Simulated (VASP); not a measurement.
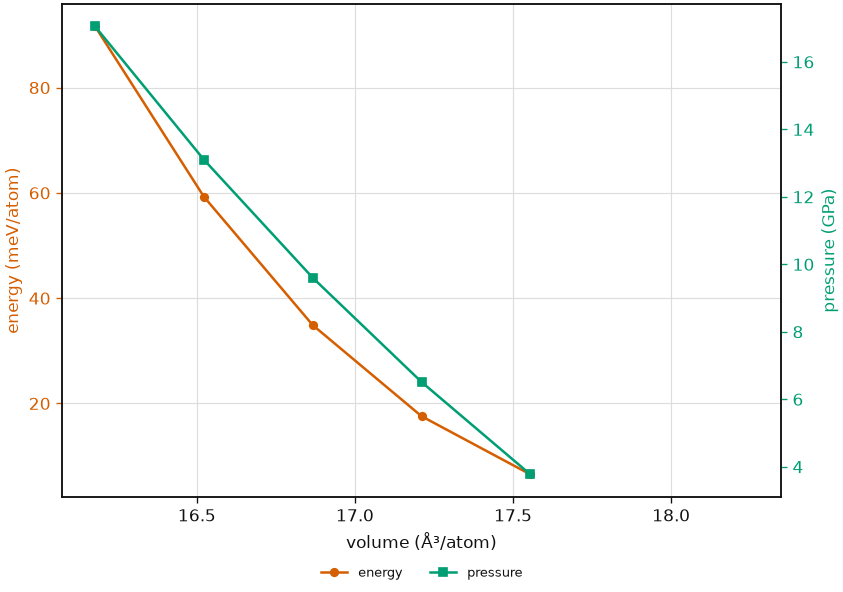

The figure shows the energy and pressure against volume for Ga₂Pt, space group Fm-3m (No. 225).

The given structure:
```
Pt Ga
1.0
     0.00000    2.95550    2.95550
     2.95550    0.00000    2.95550
     2.95550    2.95550    0.00000
Pt Ga
1 2
Cartesian
  0.0000 0.0000 0.0000
  4.4332 4.4332 4.4332
  1.4777 1.4777 1.4777
```

How it was computed, with VASP 6.6.1: plane-wave DFT, no spin polarisation; energies at scaled volumes of the given cell, shape and fractions fixed, counted from the fit's minimum, third-order Birch-Murnaghan fit. Level: PBE.

k mesh 8×8×8; occupations Fermi–Dirac; smearing width 0.05 eV; potentials VASP PAW PBE potentials, recommended; wave cutoff 520 eV.

The points at volume 17.90 Å³/atom and 18.24 Å³/atom are left out of the plot. What values does the calculation give there?

```
volume (Å³/atom)  energy (meV/atom)  pressure (GPa)
           17.90               0.97            1.37
           18.24               0.28           -0.75
```

Keep in mind: spin-orbit coupling left out, heavy elements.

Wall times with 3 atoms in the input: PBE single point, 16 s; PBE equation of state (6 runs), 17 s to 2.3 min each. They ran on one MPI rank of Intel Xeon 6975P-C (Granite Rapids). Launch command: `mpirun -np 1 vasp_std > vasp.out`. Each time covers all that its run computed. The hosts were shared with other jobs.
